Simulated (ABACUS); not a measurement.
**BN: band-structure run (part 2 of 2)**

Continued. System: BN (4 atoms in the cell). Method: Kohn-Sham DFT of a periodic cell, LDA, PseudoDojo NC SR 0.4.1 LDA stringent, no spin polarisation (ABACUS 3.10.1); cutoff 1142.88 eV, 10×10×5 k-mesh, fermi-dirac of 0.05 eV. The structure derives from a Materials Project entry.

Geometry of the input (Å; fractional positions):
```
2.5539  0.0000  0.0000
-1.2770  2.2118  0.0000
0.0000  0.0000  4.2269
N  0.3333  0.6667  0.1253
N  0.6667  0.3333  0.6253
B  0.3333  0.6667  0.4997
B  0.6667  0.3333  0.9997
```

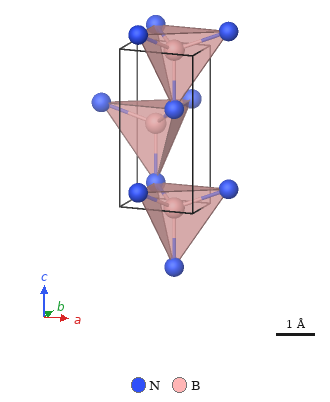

*The structure as given in the input (polyhedral view of the cell of the calculation, seen slightly off an axis; polyhedra are completed across the faces of the cell). An atom can appear more than once, as a periodic image.*

The program's output, continued
```
 PARALLEL PW FOR WAVE FUNCTIONS
     PROC   COLUMNS(POT)             PW
        1             42            776
        2             42            776
        3             42            774
        4             43            773
 --------------- sum -------------------
        4            169           3099

 SETUP NONLOCAL PSEUDOPOTENTIALS IN PLANE WAVE BASIS
 N non-local projectors:
 projector 1 L=0
 projector 2 L=0
 projector 3 L=1
 projector 4 L=1
 B non-local projectors:
 projector 1 L=0
 projector 2 L=0
 projector 3 L=1
 projector 4 L=1
      TOTAL NUMBER OF NONLOCAL PROJECTORS = 32

 Init Non-Local PseudoPotential table :
 Init Non-Local-Pseudopotential done.

                                     npwx = 526

 Make real space PAO into reciprocal space.
       max mesh points in Pseudopotential = 701
     dq(describe PAO in reciprocal space) = 0.01
                                    max q = 1104

 number of pseudo atomic orbitals for N is 2
WARNING: norm of atomic wavefunction # 1 of atomic type N is 0.999999, renormalized
WARNING: norm of atomic wavefunction # 2 of atomic type N is 0.999911, renormalized

 number of pseudo atomic orbitals for B is 2
WARNING: norm of atomic wavefunction # 1 of atomic type B is 0.999863, renormalized
WARNING: norm of atomic wavefunction # 2 of atomic type B is 0.997606, renormalized

 -------------------------------------------
 SELF-CONSISTENT
 -------------------------------------------
                                 init_chg = atomic

 PW ALGORITHM --------------- ION=   1  ELEC=   1--------------------------------

 Density error is 0.433244065424
                          Error Threshold = 0.01
----------------------------------------------------------
     Energy           Rydberg                 eV
----------------------------------------------------------
 E_KohnSham     -53.5778546664       -728.9641100790
 E_Harris       -51.4375960716       -699.8443979964
 E_Fermi        0.8843913882         12.0327621412
----------------------------------------------------------

 PW ALGORITHM --------------- ION=   1  ELEC=   2--------------------------------

 Density error is 0.120401433747
                          Error Threshold = 0.0027077754089
----------------------------------------------------------
     Energy           Rydberg                 eV
----------------------------------------------------------
 E_KohnSham     -53.6679545920       -730.1899824570
 E_Harris       -54.6166788937       -743.0980387913
 E_Fermi        0.9262037061         12.6016479114
----------------------------------------------------------

 PW ALGORITHM --------------- ION=   1  ELEC=   3--------------------------------

 Density error is 0.00355133052539
                          Error Threshold = 0.000752508960916
----------------------------------------------------------
     Energy           Rydberg                 eV
----------------------------------------------------------
 E_KohnSham     -53.6932724768       -730.5344499509
 E_Harris       -53.4976374504       -727.8726988637
 E_Fermi        0.9134507803         12.4281354540
----------------------------------------------------------

 PW ALGORITHM --------------- ION=   1  ELEC=   4--------------------------------

 Density error is 3.8875008859e-05
                          Error Threshold = 2.21958157837e-05
----------------------------------------------------------
     Energy           Rydberg                 eV
----------------------------------------------------------
 E_KohnSham     -53.6938144298       -730.5418236001
 E_Harris       -53.6790297231       -730.3406673456
 E_Fermi        0.9181999983         12.4927518803
----------------------------------------------------------

 PW ALGORITHM --------------- ION=   1  ELEC=   5--------------------------------

 Density error is 9.64790944796e-07
                          Error Threshold = 2.42968805368e-07
----------------------------------------------------------
     Energy           Rydberg                 eV
----------------------------------------------------------
 E_KohnSham     -53.6938236149       -730.5419485700
 E_Harris       -53.6947767746       -730.5549169721
 E_Fermi        0.9184148315         12.4956748360
----------------------------------------------------------

 PW ALGORITHM --------------- ION=   1  ELEC=   6--------------------------------

 Density error is 6.73260724929e-09
                          Error Threshold = 6.02994340497e-09
----------------------------------------------------------
     Energy           Rydberg                 eV
----------------------------------------------------------
 E_KohnSham     -53.6938237025       -730.5419497613
 E_KS(sigma->0) -53.6938237025       -730.5419497613
 E_Harris       -53.6939264989       -730.5433483777
 E_band         3.5033000962         47.6648431125
 E_one_elec     8.9156103690         121.3031021660
 E_Hartree      7.1897602591         97.8217067773
 E_xc           -17.3703001828       -236.3350584569
 E_Ewald        -52.4288941477       -713.3317002478
 E_entropy(-TS) -0.0000000000        -0.0000000000
 E_descf        0.0000000000         0.0000000000
 E_exx          0.0000000000         0.0000000000
 E_Fermi        0.9184832376         12.4966055486
----------------------------------------------------------

 charge density convergence is achieved
 final etot is -730.54194976 eV
 EFERMI = 12.496605549 eV
The vacuum level is 10.33140159 eV

 STATE ENERGY(eV) AND OCCUPATIONS    NSPIN == 1
 1/42 kpoint (Cartesian) = 0.0000 0.0000 0.0000 (515 pws)
       1       -9.21747     0.00400000
       2       -5.04484     0.00400000
       3      0.0496898     0.00400000
       4        8.79525     0.00400000
       5        8.79525     0.00400000
       6        10.6234     0.00400000
       7        10.9027     0.00400000
       8        10.9027     0.00400000
       9        19.1610    5.19487e-61
      10        19.1610    5.19487e-61
      11        19.3688    8.13996e-63
      12        20.4383    4.18170e-72
      13        21.5810    4.96729e-82
      14        22.6433        0.00000
      15        22.6433        0.00000
      16        26.7075        0.00000
      17        32.2927        0.00000
      18        32.5117        0.00000

 2/42 kpoint (Cartesian) = -0.039155 0.022606 0.0000 (515 pws)
       1       -9.00074      0.0240000
       2       -4.87841      0.0240000
       3       0.263867      0.0240000
       4        7.84166      0.0240000
       5        8.40152      0.0240000
       6        10.1131      0.0240000
       7        10.4109      0.0240000
       8        10.6775      0.0240000
       9        18.8330    2.20361e-57
      10        19.5805    7.07888e-64
      11        19.7061    5.74647e-65
      12        21.0838    6.20063e-77
      13        22.1925    1.45423e-86
      14        22.8205        0.00000
      15        23.2504        0.00000
      16        26.4065        0.00000
      17        29.5605        0.00000
      18        32.0304        0.00000

 3/42 kpoint (Cartesian) = -0.078310 0.045213 0.0000 (524 pws)
       1       -8.36032      0.0240000
       2       -4.41367      0.0240000
       3       0.894109      0.0240000
       4        5.69861      0.0240000
       5        7.55273      0.0240000
       6        8.27431      0.0240000
       7        9.76920      0.0240000
       8        10.0976      0.0240000
       9        18.3428    3.98745e-53
      10        20.1267    1.27564e-68
      11        20.4698    1.33639e-71
      12        21.7720    6.53889e-83
      13        22.9278        0.00000
      14        24.1331        0.00000
      15        24.7406        0.00000
      16        25.7700        0.00000
      17        27.8408        0.00000
      18        31.7514        0.00000

 4/42 kpoint (Cartesian) = -0.11747 0.067819 0.0000 (523 pws)
       1       -7.33443      0.0240000
       2       -3.80269      0.0240000
       3        1.88758      0.0240000
       4        3.41536      0.0240000
       5        6.14141      0.0240000
       6        6.71706      0.0240000
       7        8.70585      0.0240000
       8        9.44512      0.0240000
       9        17.9057    2.49703e-49
      10        19.8896    1.46509e-66
      11        21.1305    2.43813e-77
      12        22.0274    3.95315e-85
      13        22.8985        0.00000
      14        25.4491        0.00000
      15        26.4656        0.00000
      16        26.4706        0.00000
      17        27.6851        0.00000
      18        31.5332        0.00000

 5/42 kpoint (Cartesian) = -0.15662 0.090425 0.0000 (523 pws)
       1       -6.04032      0.0240000
       2       -3.50881      0.0240000
       3        1.82405      0.0240000
       4        3.11468      0.0240000
       5        4.26457      0.0240000
       6        6.14604      0.0240000
       7        7.36589      0.0240000
       8        8.96972      0.0240000
       9        17.6372    5.36677e-47
      10        19.0863    1.38982e-59
      11        21.3549    2.74073e-79
      12        22.4407    1.01625e-88
      13        22.9286        0.00000
      14        25.8737        0.00000
      15        26.6192        0.00000
      16        27.8212        0.00000
      17        29.3500        0.00000
      18        32.1368        0.00000

 6/42 kpoint (Cartesian) = 0.19578 0.33909 0.0000 (525 pws)
       1       -5.09685      0.0120000
       2       -3.84317      0.0120000
       3        1.50801      0.0120000
       4        3.18449      0.0120000
       5        4.05777      0.0120000
       6        5.94600      0.0120000
       7        6.49566      0.0120000
       8        8.79901      0.0120000
       9        17.5582    1.30315e-46
      10        18.7253    9.49477e-57
      11        21.3845    7.58667e-80
      12        22.2911    1.01208e-87
      13        23.6431        0.00000
      14        25.2003        0.00000
      15        27.0235        0.00000
      16        28.3272        0.00000
      17        30.4022        0.00000
      18        32.5578        0.00000

[... levels at 36 further k points ...]

------------------------------------------------------------------------------------------
 TOTAL-FORCE (eV/Angstrom)
------------------------------------------------------------------------------------------
                        N1         0.0000000000         0.0000000000        -0.0194506688
                        N2         0.0000000000         0.0000000000        -0.0194506688
                        B1         0.0000000000         0.0000000000         0.0194506688
                        B2         0.0000000000         0.0000000000         0.0194506688
------------------------------------------------------------------------------------------

----------------------------------------------------------------
 TOTAL-STRESS (KBAR)
----------------------------------------------------------------
      -127.1428623070        -0.0000000029         0.0000000000
        -0.0000000029      -127.1428623074         0.0000000000
         0.0000000000        -0.0000000000      -132.4294131863
----------------------------------------------------------------
 TOTAL-PRESSURE: -128.905046 KBAR

 --------------------------------------------
 !FINAL_ETOT_IS -730.5419497613472686 eV
 --------------------------------------------
```

Run time: a run of the LDA band structure behind this (4 atoms in its input) took 3.5 s (wall time) on 4 MPI ranks of AMD EPYC 9R45 (Zen 5). Launch command: `OMP_NUM_THREADS=1 mpirun -np 4 abacus > log`. The host was shared, so the time is rough.
